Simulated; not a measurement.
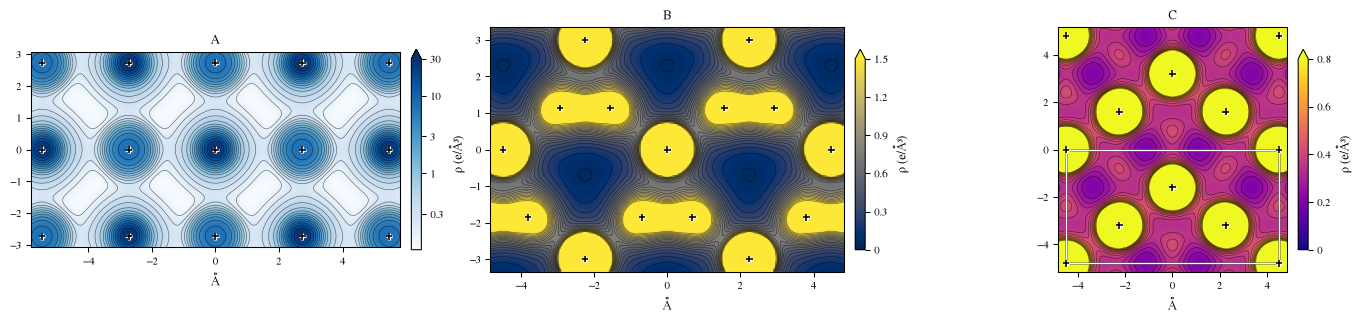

The valence charge density (pseudo) of 3 systems, each on a plane through atoms (crosses mark nuclei in the plane).

The calculation used Kohn-Sham DFT of a periodic cell, PBE, built-in PAW.

System 1: ScAs, the (010) plane of the conventional cell. Space group Fm-3m.

```
CELL_PARAMETERS angstrom
5.46400 0.00000 0.00000
0.00000 5.46400 0.00000
0.00000 0.00000 5.46400
ATOMIC_POSITIONS crystal
As 0.50000 0.00000 0.00000
As 0.00000 0.50000 0.00000
As 0.00000 0.00000 0.50000
As 0.50000 0.50000 0.50000
Sc 0.00000 0.00000 0.00000
Sc 0.50000 0.50000 0.00000
Sc 0.50000 0.00000 0.50000
Sc 0.00000 0.50000 0.50000
```

System 2: Re, the (110) plane of the conventional cell. Space group P6₃/mmc; a cell that goes back to a database of computed crystals (as listed there, or changed since), not necessarily the ambient phase.

```
Re
1.0
     2.77376    0.00000    0.00000
    -1.38688    2.40214    0.00000
     0.00000    0.00000    8.97113
Re
4
Direct
  0.66667 0.33333 0.75000
  0.00000 0.00000 0.50000
  0.33333 0.66667 0.25000
  0.00000 0.00000 0.00000
```

System 3: YNiC₂, the (100) plane of the conventional cell. Space group Amm2; a cell that goes back to a database of computed crystals (as listed there, or changed since), not necessarily the ambient phase; computed pressure about 2 GPa in this cell; the program warned that a starting moment wasn't kept; spin-polarised, but the moments vanished.

```cif
data_structure
_symmetry_space_group_name_H-M 'P 1'
_symmetry_Int_Tables_number 1
_cell_length_a 3.6105
_cell_length_b 4.4856
_cell_length_c 5.9825
_cell_angle_alpha 90.000
_cell_angle_beta 90.000
_cell_angle_gamma 90.000
_cell_volume 96.89
loop_
_atom_site_label
_atom_site_type_symbol
_atom_site_fract_x
_atom_site_fract_y
_atom_site_fract_z
_atom_site_occupancy
Y1 Y 0.00000 0.00000 0.00314 1
Y2 Y 0.00000 0.50000 0.50314 1
Ni1 Ni 0.50000 0.50000 0.11343 1
Ni2 Ni 0.50000 0.00000 0.61343 1
C1 C 0.50000 0.84738 0.30322 1
C2 C 0.50000 0.34738 0.80322 1
C3 C 0.50000 0.15262 0.30322 1
C4 C 0.50000 0.65262 0.80322 1
```

**Which map belongs to which system?**

Panel A is system 1, ScAs: the plane holds As and Sc. Sc–As (2.73 Å): ρ is about 0.28 e/Å³ halfway. Panel B is system 3, YNiC₂: the plane holds Ni and C. C–C (1.37 Å): the density is about 2.1 e/Å³ at the midpoint. Panel C is system 2, Re: the plane holds Re. Re–Re (2.76 Å): the density is about 0.43 e/Å³ at the midpoint.

Wall-clock times: PBE cell relaxation (4 atoms), 4.2 s on 2 threads of Intel Xeon 6975P-C (Granite Rapids); PBE single point (2 runs, 2 to 4 atoms), 0.95 to 22 s each on 2 threads of Arm Neoverse V1. Launch command: `dft run input.yaml --threads 2 --pin off --max-ram 5632MiB --backend cpu --events-out ev --progress --plain --runs-dir out`. Each time covers all that its run computed. The hosts were shared with other jobs. The program was a development build.
